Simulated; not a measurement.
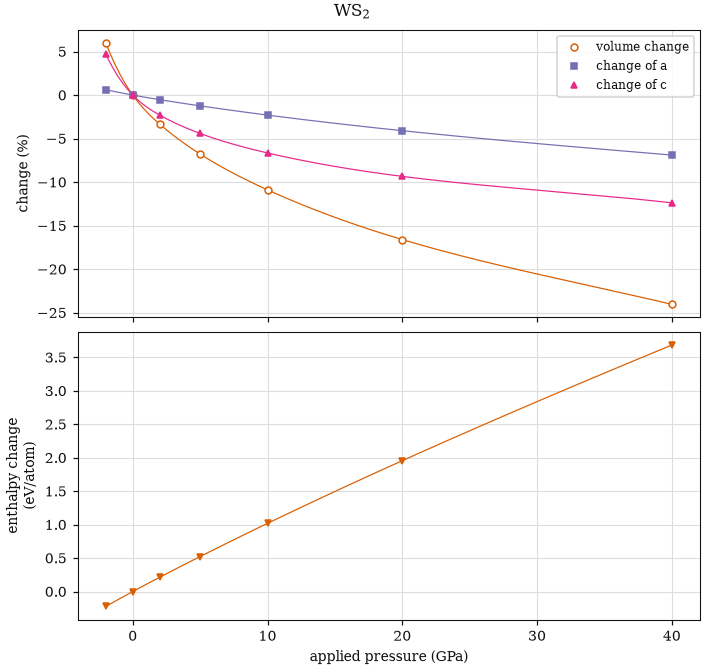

Computed with an electronic-structure code: volume, enthalpy and cell of a crystal along a series of hydrostatic pressures at zero temperature, keeping its symmetry; changes are against the given cell; the k mesh follows the cell and the gap; plane waves with PAW datasets, Γ-centred k mesh; energies extrapolated to zero smearing. Level: PBE with D3(BJ), no spin polarisation.

wave cutoff 420 eV; occupations Gaussian; k mesh at zero pressure 12×12×4; smearing width at zero pressure 0.02 eV.

Cell as given: a = 3.154 Å, b = 3.154 Å, c = 12.146 Å, α = 90.00°, β = 90.00°, γ = 120.00°; 6 atoms.

Figure. Volume change, change of a, change of c and enthalpy change against applied pressure for WS₂, space group P6_3/mmc (No. 194).

The change of b equals the change of a.

The volume change falls from 6.00 % at applied pressure −2 GPa to −24.04 % at 40 GPa. The change of a falls from 0.62 % at applied pressure −2 GPa to −6.89 % at 40 GPa. The change of c falls from 4.70 % at applied pressure −2 GPa to −12.38 % at 40 GPa. The enthalpy change rises from −0.22 eV/atom at applied pressure −2 GPa to 3.68 eV/atom at 40 GPa.

Note: a crossing between the sampled k points may be missed; narrow smearing for a metal; structure snapped to symmetry.

Input of one of the runs behind the figure:
```
crystal:
  lattice:
    - [3.0904448582, 0.0, 0.0]
    - [-1.5452224291, 2.6764037562, 0.0]
    - [0.0, 0.0, 11.6889613382]
  atoms:
    - { symbol: W, position: [0.3333333333, 0.6666666667, 0.75] }
    - { symbol: W, position: [0.6666666667, 0.3333333333, 0.25] }
    - { symbol: S, position: [0.3333333333, 0.6666666667, 0.1171743513] }
    - { symbol: S, position: [0.6666666667, 0.3333333333, 0.6171743513] }
    - { symbol: S, position: [0.3333333333, 0.6666666667, 0.3828256487] }
    - { symbol: S, position: [0.6666666667, 0.3333333333, 0.8828256487] }
basis:
  ecutwfc: 420
kpoints:
  mp_grid: { grid: [12, 12, 4] }
hamiltonian:
  xc: pbe
  dispersion: d3bj
scf:
  occupations: { method: gaussian, width: 0.02 }
output:
  forces: true
  stress: true
  eigenvalues: true
relax:
  adjacent_minimum: "off"
  f_tol: 0.008
  max_steps: 50
  cell: { stress_tol: 0.08, p_target: 5.0 }
```

Run as:
```bash
dft run input.yaml --threads 1 --pin off --max-ram 2560MiB --backend cpu --events-out ev --progress --plain --runs-dir out
```

Cost: 7 timed runs behind this (inputs of 6 atoms) took 29 to 98 s of wall time each (median 69 s), on one thread of Arm Neoverse V2 or Intel Xeon Platinum 8259CL (Skylake/Cascade Lake). Among them: PBE+D3(BJ) cell relaxation, 29 s. The hosts were shared, and the program was a development build.
